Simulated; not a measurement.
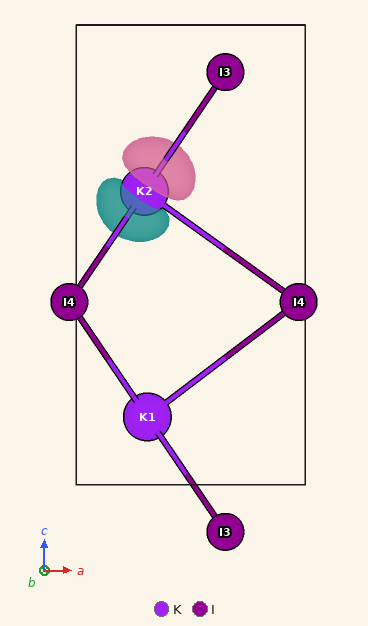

KI: one atom of the 4-atom cell (and its periodic copies) was moved a little. Density after less density before, teal at +0.2 and pink at −0.2 e/Å³, seen along the b axis; cell a = 4.94 Å, b = 4.94 Å, c = 8.68 Å, α = 90.00°, β = 90.00°, γ = 118.88°. The lobes lie largely inside the PAW sphere, where the density is a smoothed one.

Space group Cmcm. The cell comes from a database of computed structures, not from a measurement.

All numbers below come from DFT PBE, scalar-relativistic, plane waves, PAW.

**Find the displaced atom and its direction.**

K2 moved towards the teal lobe, down and to the left in the picture. In the run the shift was 0.10 Å roughly along [−1 0 −1] in the axes of the cell drawn.

**What restoring force does the calculation give for this move?**

The force on it changes by 0.14 eV/Å along the move, against it: a stiffness of about 1.4 eV/Å² for this sublattice shift.

Run times: 2.1 min (moved atom) and 67 s (base cell), on 1 thread of Arm Neoverse N1 (shared host).
